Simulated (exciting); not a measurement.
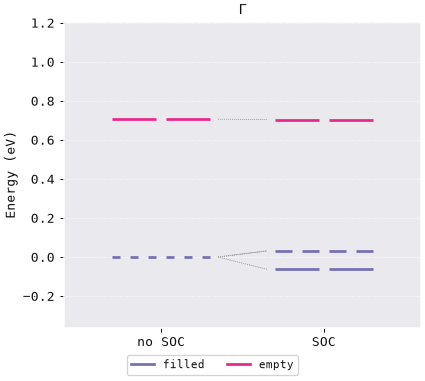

Levels at Γ, each bar one state with spin counted. Zero is the valence top without spin-orbit coupling, and the two sets are aligned on the mean of the six top valence states at Γ.

System: zincblende InP, space group F-43m, 2 atoms in the primitive cell; cubic a = 5.861 Å. Run without spin-orbit coupling: PBE, all-electron LAPW+lo, shipped species files, valence relativity iora*, 8×8×8 k mesh, Gaussian smearing of 0.011 eV (exciting). Run with it: PBE, all-electron LAPW+lo, shipped species files, valence relativity iora*, 6×6×6 k mesh, Fermi-Dirac smearing of 0.05 eV (exciting). Neither carries moments.

Question: How does spin-orbit coupling split the valence top at Γ?

Answer: The threefold valence top at Γ (six states with spin) splits into a fourfold level on top and a twofold one 0.094 eV below it, the split-off level.

Question: What happens to the direct gaps?

Answer: The vertical gap goes from 0.71 to 0.67 eV at Γ. A third of the splitting is 0.03 eV, which accounts for the change at Γ: the fourfold level rises by about that much.

LDA, GGA and most meta-GGA functionals understate gaps.

Wall-clock times with 2 atoms in the input: PBE single point, 2 min; PBE band structure with spin-orbit coupling, 3.3 min. They ran on one thread of Arm Neoverse V1. Launch command: `OMP_NUM_THREADS=1 exciting_smp`. This isn't a like-for-like benchmark. The hosts were shared, so the times are rough.
